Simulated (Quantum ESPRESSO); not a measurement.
# ZrSeS (P3m1) in Quantum ESPRESSO: equation of state, part 2 of 2

Quantum ESPRESSO 7.5. The steps go on from the part before.

## (3) Single point, PBE, 24.30 Å³/atom

The input, pw.in:

```
&CONTROL
  calculation = 'scf'
  prefix = 'pwscf'
  outdir = './tmp'
  pseudo_dir = './pseudo'
  tprnfor = .true.
  tstress = .true.
  disk_io = 'nowf'
/
&SYSTEM
  ibrav = 0
  nat = 3
  ntyp = 3
  ecutwfc = 55
  ecutrho = 440
  nbnd = 19
  occupations = 'smearing'
  smearing = 'fd'
  degauss = 0.00367493
/
&ELECTRONS
  conv_thr = 6d-10
  electron_maxstep = 120
  mixing_beta = 0.5
/
ATOMIC_SPECIES
Zr    91.2240 Zr_pbe_v1.uspp.F.UPF
Se    78.9710 Se_pbe_v1.uspp.F.UPF
S     32.0600 s_pbe_v1.4.uspp.F.UPF
CELL_PARAMETERS angstrom
   3.6993416233    0.0000000000    0.0000000000
  -1.8496708116    3.2037238230    0.0000000000
   0.0000000000    0.0000000000    6.1505562282
ATOMIC_POSITIONS crystal
Zr     0.0000000000    0.0000000000    0.0125095500
Se     0.6666666667    0.3333333333    0.7533784300
S      0.3333333333    0.6666666667    0.2341120300
K_POINTS automatic
8 8 5 0 0 0
```

Potentials or basis: SSSP 1.3 efficiency PBE.

Launch:

```sh
$ OMP_NUM_THREADS=1 pw.x -in pw.in > pw.out
```

It took 83 s on 1 thread of Arm Neoverse V1, shared host; peak memory 0.34 GiB.

Results (log left out):

| Item | Value |
| --- | --- |
| Free energy | -2274.4937 eV |
| Pressure | 4.1 GPa |
| Largest force | 0.613 eV/Å |
| Band gap on the k mesh | 0.66 eV, indirect (least direct gap 1.25 eV) |

Caveat: an odd mesh through Γ misses points on the zone boundary, where band edges often lie; this functional lacks dispersion, which binds the layers, so pressure and spacing across them come out too large.

## (4) Single point, PBE, 24.80 Å³/atom

pw.in, as its differences from that of step 3:

```diff
@@ -30,5 +30,5 @@
 CELL_PARAMETERS angstrom
-   3.6993416233    0.0000000000    0.0000000000
-  -1.8496708116    3.2037238230    0.0000000000
-   0.0000000000    0.0000000000    6.1505562282
+   3.7248551304    0.0000000000    0.0000000000
+  -1.8624275651    3.2258191683    0.0000000000
+   0.0000000000    0.0000000000    6.1929751978
 ATOMIC_POSITIONS crystal
```

Launch:

```sh
$ OMP_NUM_THREADS=1 pw.x -in pw.in > pw.out
```

It took 85 s on 1 thread of Arm Neoverse V1, shared host; peak memory 0.35 GiB.

The run converged. Its results:

```
Free energy            : -2274.5233 eV
Pressure               : 2.2 GPa
Largest force          : 0.363 eV/Å
Band gap on the k mesh : 0.68 eV, indirect (least direct gap 1.26 eV)
```

Caveat: an odd mesh through Γ misses points on the zone boundary, where band edges often lie; this functional lacks dispersion, which binds the layers, so pressure and spacing across them come out too large.

## (5) Single point, PBE, 25.31 Å³/atom

pw.in, as its differences from that of step 4:

```diff
@@ -30,5 +30,5 @@
 CELL_PARAMETERS angstrom
-   3.7248551304    0.0000000000    0.0000000000
-  -1.8624275651    3.2258191683    0.0000000000
-   0.0000000000    0.0000000000    6.1929751978
+   3.7500238339    0.0000000000    0.0000000000
+  -1.8750119169    3.2476159049    0.0000000000
+   0.0000000000    0.0000000000    6.2348208942
 ATOMIC_POSITIONS crystal
```

Potentials or basis: SSSP 1.3 efficiency PBE.

Launch:

```sh
$ OMP_NUM_THREADS=1 pw.x -in pw.in > pw.out
```

pw.out:

```text
This program is part of the open-source Quantum ESPRESSO suite
     for quantum simulation of materials; please cite
[... 9 lines left out ...]
     --------------------
     sticks:   dense  smooth     PW     G-vecs:    dense   smooth      PW
     Sum        1519     757    223                79765    28207    4417

     Using Slab Decomposition

     bravais-lattice index     =            0
     lattice parameter (alat)  =       7.0865  a.u.
     unit-cell volume          =     512.4120 (a.u.)^3
     number of atoms/cell      =            3
     number of atomic types    =            3
     number of electrons       =        24.00
     number of Kohn-Sham states=           19
     kinetic-energy cutoff     =      55.0000  Ry
     charge density cutoff     =     440.0000  Ry
     scf convergence threshold =      6.0E-10
     mixing beta               =       0.5000
     number of iterations used =            8  plain     mixing
     Exchange-correlation=  SLA  PW   PBX  PBC
                           (   1   4   3   4   0   0   0)

[... 233 lines left out ...]
    11.2983  11.6804  12.2362
[... 231 lines left out ...]
   -42.6181 -20.7482 -20.6324 -20.6195  -5.2773  -4.9390   2.4031   3.2769
     3.9985   4.3908   5.0693   5.3908   7.8789   9.3175   9.6332  11.2137
    12.2453  12.9371  13.8895

     the Fermi energy is     7.0140 ev

!    total energy              =    -167.17529472 Ry
     estimated scf accuracy    <          6.5E-11 Ry
     smearing contrib. (-TS)   =      -0.00000229 Ry
     internal energy E=F+TS    =    -167.17529243 Ry

     The total energy is F=E-TS. E is the sum of the following terms:
     one-electron contribution =     -55.55087810 Ry
     hartree contribution      =      35.54043176 Ry
     xc contribution           =     -55.93388898 Ry
     ewald contribution        =     -91.23095711 Ry

     convergence has been achieved in  11 iterations

     negative rho (up, down):  6.278E-02 0.000E+00

     Forces acting on atoms (cartesian axes, Ry/au):

     atom    1 type  1   force =     0.00000000    0.00000000    0.00446061
     atom    2 type  2   force =     0.00000000   -0.00000000   -0.00510011
     atom    3 type  3   force =     0.00000000    0.00000000    0.00063949

     Total force =     0.006806     Total SCF correction =     0.000014

     Computing stress (Cartesian axis) and pressure

     negative rho (up, down):  6.278E-02 0.000E+00
          total   stress  (Ry/bohr**3)                   (kbar)     P=        4.58
   0.00000536  -0.00000000   0.00000000            0.79       -0.00        0.00
  -0.00000000   0.00000536   0.00000000           -0.00        0.79        0.00
   0.00000000   0.00000000   0.00008266            0.00        0.00       12.16

=------------------------------------------------------------------------------=
   JOB DONE.
=------------------------------------------------------------------------------=
```

It took 87 s on 1 thread of Arm Neoverse V1, shared host; peak memory 0.35 GiB.

Results:

* Free energy: -2274.5358 eV
* Pressure: 0.5 GPa
* Largest force: 0.131 eV/Å
* Band gap on the k mesh: 0.71 eV, indirect (least direct gap 1.27 eV)

Caveat: an odd mesh through Γ misses points on the zone boundary, where band edges often lie; this functional lacks dispersion, which binds the layers, so pressure and spacing across them come out too large.

## (6) Single point, PBE, 25.82 Å³/atom

pw.in, as its differences from that of step 5:

```diff
@@ -30,5 +30,5 @@
 CELL_PARAMETERS angstrom
-   3.7500238339    0.0000000000    0.0000000000
-  -1.8750119169    3.2476159049    0.0000000000
-   0.0000000000    0.0000000000    6.2348208942
+   3.7748591526    0.0000000000    0.0000000000
+  -1.8874295762    3.2691239218    0.0000000000
+   0.0000000000    0.0000000000    6.2761123021
 ATOMIC_POSITIONS crystal
```

Potentials or basis: SSSP 1.3 efficiency PBE.

Launch:

```sh
$ OMP_NUM_THREADS=1 pw.x -in pw.in > pw.out
```

It took 86 s on 1 thread of Arm Neoverse V1, shared host; peak memory 0.36 GiB.

The run converged. Its results:

```yaml
Free_energy: -2274.5327 eV
Pressure: -1.1 GPa
Largest_force: 0.191 eV/Å
Band_gap_on_the_k_mesh: 0.73 eV, indirect (least direct gap 1.27 eV)
```

Caveat: an odd mesh through Γ misses points on the zone boundary, where band edges often lie; this functional lacks dispersion, which binds the layers, so pressure and spacing across them come out too large.

## (7) Single point, PBE, 26.32 Å³/atom

pw.in, as its differences from that of step 6:

```diff
@@ -30,5 +30,5 @@
 CELL_PARAMETERS angstrom
-   3.7748591526    0.0000000000    0.0000000000
-  -1.8874295762    3.2691239218    0.0000000000
-   0.0000000000    0.0000000000    6.2761123021
+   3.7993719119    0.0000000000    0.0000000000
+  -1.8996859559    3.2903525940    0.0000000000
+   0.0000000000    0.0000000000    6.3168674201
 ATOMIC_POSITIONS crystal
```

Launch:

```sh
$ OMP_NUM_THREADS=1 pw.x -in pw.in > pw.out
```

Wall time 89 s (1 thread of Arm Neoverse V1, shared host); peak memory 0.37 GiB.

It converged, with:

| Property | Result |
| --- | --- |
| Free energy | -2274.5156 eV |
| Pressure | -2.5 GPa |
| Largest force | 0.384 eV/Å |
| Band gap on the k mesh | 0.75 eV, indirect (least direct gap 1.28 eV) |

Caveat: an odd mesh through Γ misses points on the zone boundary, where band edges often lie; this functional lacks dispersion, which binds the layers, so pressure and spacing across them come out too large.

## (8) Single point, PBE, 26.83 Å³/atom

pw.in, as its differences from that of step 7:

```diff
@@ -30,5 +30,5 @@
 CELL_PARAMETERS angstrom
-   3.7993719119    0.0000000000    0.0000000000
-  -1.8996859559    3.2903525940    0.0000000000
-   0.0000000000    0.0000000000    6.3168674201
+   3.8235723854    0.0000000000    0.0000000000
+  -1.9117861927    3.3113108189    0.0000000000
+   0.0000000000    0.0000000000    6.3571033292
 ATOMIC_POSITIONS crystal
```

Launch:

```sh
$ OMP_NUM_THREADS=1 pw.x -in pw.in > pw.out
```

Wall time 84 s (1 thread of Arm Neoverse V1, shared host); peak memory 0.37 GiB.

Results (log left out):

| Quantity | Value |
| --- | --- |
| Free energy | -2274.4858 eV |
| Pressure | -3.8 GPa |
| Largest force | 0.564 eV/Å |
| Band gap on the k mesh | 0.77 eV, indirect (least direct gap 1.28 eV) |

Caveat: an odd mesh through Γ misses points on the zone boundary, where band edges often lie; this functional lacks dispersion, which binds the layers, so pressure and spacing across them come out too large.

## (9) Equation of state, PBE

Potentials or basis: SSSP 1.3 efficiency PBE.

No new run: the results of the series are fitted here.

What came out:

| Property | Result |
| --- | --- |
| Equilibrium volume | 25.46 Å³/atom |
| Bulk modulus at fixed shape and positions | 80 GPa |
| Pressure derivative of the bulk modulus | 4.1 |

Energy against volume, from the lowest point:
| volume (Å³/atom) | energy (meV/atom) |
| --- | --- |
| 23.792 | 30.23 |
| 24.298 | 14.02 |
| 24.804 | 4.15 |
| 25.311 | 0.00 |
| 25.817 | 1.02 |
| 26.323 | 6.72 |
| 26.829 | 16.64 |

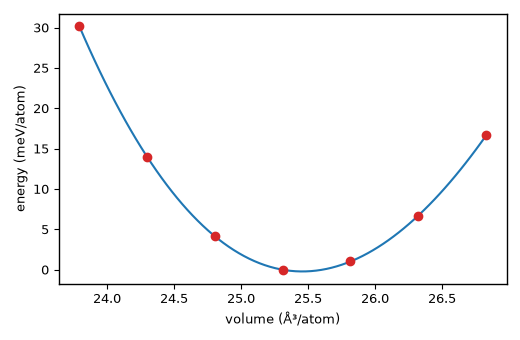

Energy against volume with the fitted curve.

Caveat: the cell was scaled at fixed shape and fractional positions, which overstates the stiffness of a crystal with free parameters, most of all of layers and chains; this functional lacks dispersion, which binds the layers, so pressure and spacing across them come out too large.
